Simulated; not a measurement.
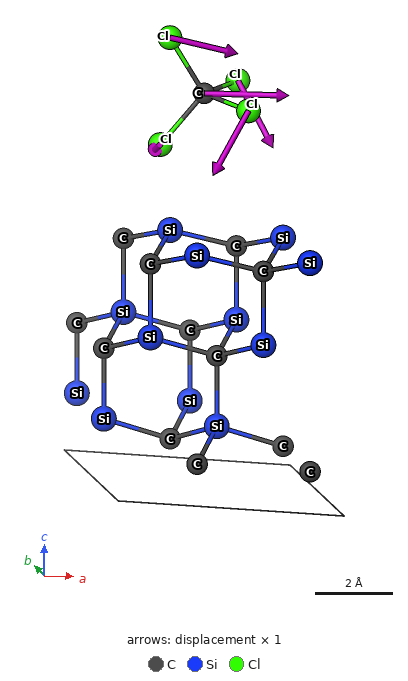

This is a constrained relaxation of a slab of composition Si12C13Cl4 (cut from the F-43m phase). The starting structure is drawn; purple arrows show the displacements, at their true length.

The picture is a ball-and-stick view of the cell of the calculation, outlined in the plane, without the vacuum (origin shifted), seen slightly off an axis.

Case: 1 CCl4 a cell, inverted, over a bridge C-Si site. The slab is the (1 1 1) face of SiC with CCl4 on it. 12 atoms are held fixed.

These are results of an electronic-structure code, DFT PBE+D3(BJ), scalar-relativistic, plane waves, PAW, not measurements.

Input file:
```yaml
crystal:
  lattice:
    - [6.1499993378, 0.0, 0.0]
    - [-3.0749996689, 5.3260556598, 0.0]
    - [0.0, 0.0, 26.538535111]
  atoms:
    - { symbol: C, position: [0.5, 0.0, 0.3014484397] }
    - { symbol: C, position: [0.5, 0.5, 0.3014484397] }
    - { symbol: C, position: [0.0, 0.0, 0.3014484397] }
    - { symbol: C, position: [0.0, 0.5, 0.3014484397] }
    - { symbol: Si, position: [0.1666666667, 0.8333333333, 0.3251001475] }
    - { symbol: Si, position: [0.1666666667, 0.3333333333, 0.3251001475] }
    - { symbol: Si, position: [0.6666666667, 0.8333333333, 0.3251001475] }
    - { symbol: Si, position: [0.6666666667, 0.3333333333, 0.3251001475] }
    - { symbol: C, position: [0.6666666667, 0.8333333333, 0.396055271] }
    - { symbol: C, position: [0.6666666667, 0.3333333333, 0.396055271] }
    - { symbol: C, position: [0.1666666667, 0.8333333333, 0.396055271] }
    - { symbol: C, position: [0.1666666667, 0.3333333333, 0.396055271] }
    - { symbol: Si, position: [0.3333333333, 0.6666666667, 0.4179892367] }
    - { symbol: Si, position: [0.3333333333, 0.1666666667, 0.4179892367] }
    - { symbol: Si, position: [0.8333333333, 0.6666666667, 0.4179892367] }
    - { symbol: Si, position: [0.8333333333, 0.1666666667, 0.4179892367] }
    - { symbol: C, position: [0.8333333333, 0.6666666667, 0.492122195] }
    - { symbol: C, position: [0.8333333333, 0.1666666667, 0.492122195] }
    - { symbol: C, position: [0.3333333333, 0.6666666667, 0.492122195] }
    - { symbol: C, position: [0.3333333333, 0.1666666667, 0.492122195] }
    - { symbol: Si, position: [0.5, 0.5, 0.5116361622] }
    - { symbol: Si, position: [0.5, 0.0, 0.5116361622] }
    - { symbol: Si, position: [0.0, 0.5, 0.5116361622] }
    - { symbol: Si, position: [0.0, 0.0, 0.5116361622] }
    - { symbol: Cl, position: [1.2809032258, 0.7231102777, 0.6502082418] }
    - { symbol: C, position: [1.1272651223, 0.9015873703, 0.6563502538] }
    - { symbol: Cl, position: [0.9166666667, 0.8333333333, 0.6050851785] }
    - { symbol: Cl, position: [0.9570140756, 0.8229335209, 0.7139608187] }
    - { symbol: Cl, position: [1.354518194, 1.2269887722, 0.6561543123] }
basis:
  ecutwfc: 420
kpoints:
  mp_grid: { grid: [3, 3, 1] }
hamiltonian:
  xc: pbe
  dispersion: d3bj
scf:
  occupations: { method: gaussian, width: 0.05 }
output:
  forces: true
  eigenvalues: true
relax:
  adjacent_minimum: "off"
  f_tol: 0.04
  max_steps: 100
  constraints: [{ sites: [0, 1, 2, 3, 4, 5, 6, 7, 8, 9, 10, 11] }]
efield:
  axis: 3
  dipole_correction: true
  ramp_width: 0.04
```

Launched with:
```bash
dft run input.yaml --threads 2 --pin off --max-ram 5120MiB --backend cpu --events-out ev --progress --plain --runs-dir out
```

Question: Describe the change and its energy.

Answer: C26 moves most: 2.24 Å within the plane. Largest moves by element: C 2.24 Å, Cl 2.05 Å, Si 0.10 Å. The lattice vectors keep their values. Some distances before and after: C26–Cl27 1.778 → 4.089 Å, Si22–Cl29 4.325 → 2.360 Å, Si23–Cl25 4.003 → 2.079 Å, Cl25–C26 1.778 → 3.316 Å. New bonds form: Si22–Cl29 (4.33 → 2.36 Å), Si23–Cl25 (4.00 → 2.08 Å), Si24–Cl27 (2.63 → 2.08 Å). Bonds break: C26–Cl27 (1.78 → 4.09 Å), Cl25–C26 (1.78 → 3.32 Å). Bond angles that change, for instance: Cl28–C26–Cl29 109.5° → 104.3°, C17–Si23–C18 112.5° → 107.7°, Si15–C17–Si23 106.3° → 110.5°. After 23 geometry steps the energy has fallen by 2.977 eV per cell of the calculation. Largest force component: 0.97 eV/Å at the start, 0.017 eV/Å at the end.

Limits of the set-up: the periodic images lie only 6.1 Å apart, so the values are limited by the cell's size.

The PBE+D3(BJ) relaxation behind this (29 atoms in its input) took 15 min on 2 threads of Arm Neoverse V1, with a peak memory of 1.3 GiB. The host was shared, so the time is rough. The program was a development build.
